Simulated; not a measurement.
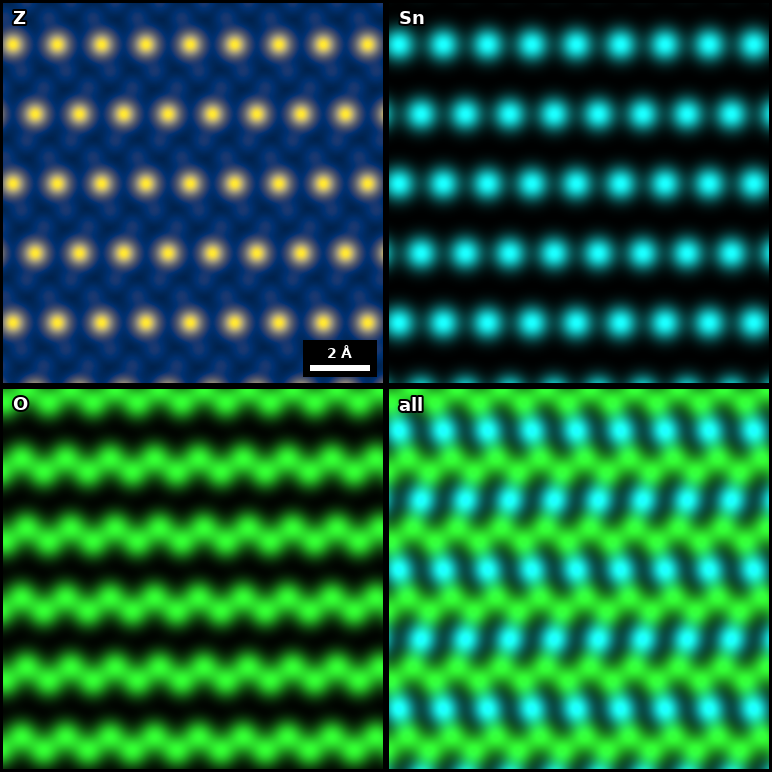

A crystal along [201]. Panel Z: Simulation: incoherent imaging, intensity Z^1.7 per atom, probe width 0.57 Å, thin sample. The probe carries 15 % of its weight in a tail 2.5 times as wide. The display is stretched by a gamma of 0.65; percentages refer to the linear signal. The other panels are simulated element maps (the number of atoms of one element along the beam, blurred by 0.9 Å; each on its own scale, no channelling); the last overlays them.

Describe the distribution of the elements over the columns.

The projected cell (1.52 × 4.76 Å, 90°) holds 6 columns: 4 of O and 2 of Sn. No column is shared by two of the mapped elements. The brightest columns of the Z-contrast image hold Sn.

The crystal is SnO₂ (P4_2/mnm, No. 136). Structure: the end point of a relaxation with DFT r2SCAN, scalar-relativistic, plane waves, PAW.

The r2SCAN cell relaxation behind this (6 atoms in its input) took 27 s of wall time on one thread of Arm Neoverse V2, with a peak memory of 0.54 GiB. The host was shared, so the time is rough. The program was a development build.
